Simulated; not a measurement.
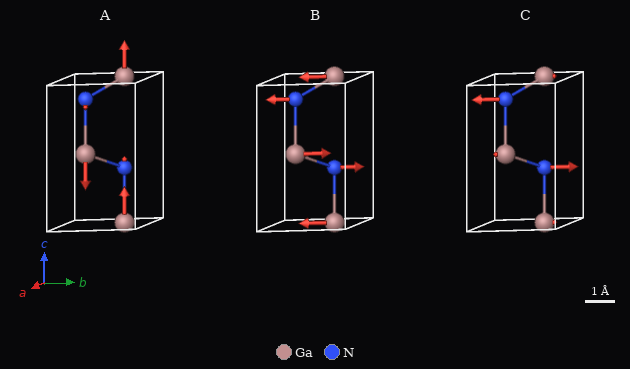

Three optical modes of crystalline GaN relaxed at 15 GPa at the zone centre, in no order (one member of each degenerate set). The red arrows give the relative displacements of the atoms. The picture is a ball-and-stick view of the cell of the calculation, seen slightly off an axis.

Level of theory: DFT PBE, scalar-relativistic, plane waves, PAW. Settings: plane-wave cutoff 420 eV; k-point mesh 12 × 12 × 6; occupations fixed; target pressure 15 GPa; no spin polarisation.

Frequencies are those without the non-analytic (LO–TO) term.

**Order them from the lowest to the highest frequency (imaginary ones first).**

B (132 cm⁻¹), A (344 cm⁻¹), C (597 cm⁻¹). B, E₂: All motion is along b; atoms of one kind move against one another, with no net shift of any sublattice; it mainly bends the Ga–N bonds; the kinetic energy is shared as Ga 87 %, N 13 %. A, B₁: All motion is along c; atoms of one kind move against one another, with no net shift of any sublattice; the kinetic energy is shared as Ga 99 %, N 1 %. C, E₂: All motion is along b; atoms of one kind move against one another, with no net shift of any sublattice; it stretches short Ga–N bonds (1.92 Å); the kinetic energy is shared as N 87 %, Ga 13 %.

The PBE phonon run behind this needed 95 s of wall time on one thread of AMD EPYC 9R45 (Zen 5), with a peak memory of 1.5 GiB. The command was `dft run input.yaml --threads 1 --pin off --max-ram 3072MiB --backend cpu --events-out ev --progress --plain --runs-dir out`. The host was shared with other jobs. The program was a development build.
